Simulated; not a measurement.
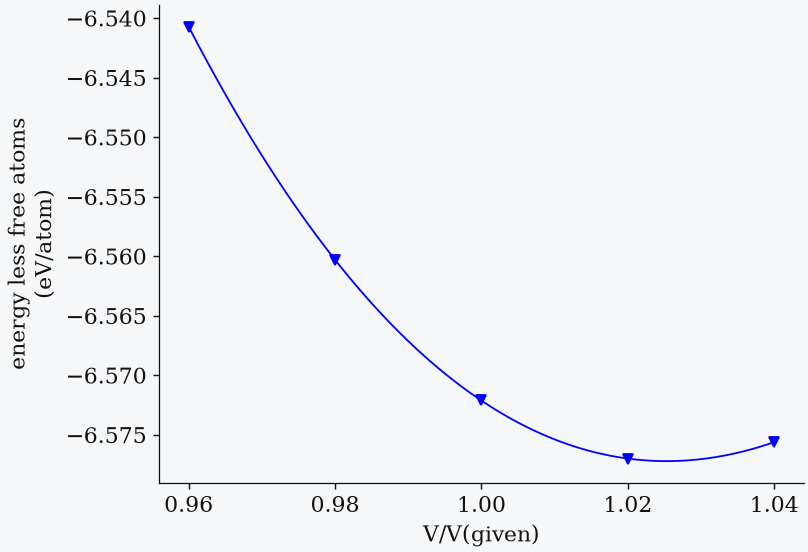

The plot gives the computed energy less free atoms against V/V(given) for ThSb, space group Fm-3m (No. 225).

Structure:
```
Th Sb
1.0
     0.00000    3.15900    3.15900
     3.15900    0.00000    3.15900
     3.15900    3.15900    0.00000
Th Sb
1 1
Direct
  0.00000 0.00000 0.00000
  0.50000 0.50000 0.50000
```

How it was computed, with an electronic-structure code: periodic Kohn-Sham DFT of a crystal at fixed atoms, scaled to the stated factor times the given cell; pressure positive in compression, energy less spherical unpolarised free atoms. Level: PBE, no spin-orbit coupling.

method all-electron LAPW; relativity scalar; k mesh 10×10×10; occupations Fermi–Dirac; smearing width 0.03 eV; basis error target 1 (meV/atom); nucleus Gaussian.

V(given) is 31.52 Å³/atom.

From this curve and the settings, what does the calculation give for the pressure at the same points?

The pressure falls from 6.036 GPa at V/V(given) 0.96 to −1.091 GPa at 1.04, and changes sign near 1.03.

| V/V(given) | pressure (GPa) |
| --- | --- |
| 0.96 | 6.036 |
| 0.98 | 3.963 |
| 1.00 | 2.098 |
| 1.02 | 0.419 |
| 1.04 | −1.091 |

Note: no spin-orbit coupling on heavy atoms.

Timing: 5 timed runs behind this (inputs of 2 atoms) took 8.4 to 14 s of wall time each (median 8.9 s), on one thread (processor not recorded). The program was a development build.
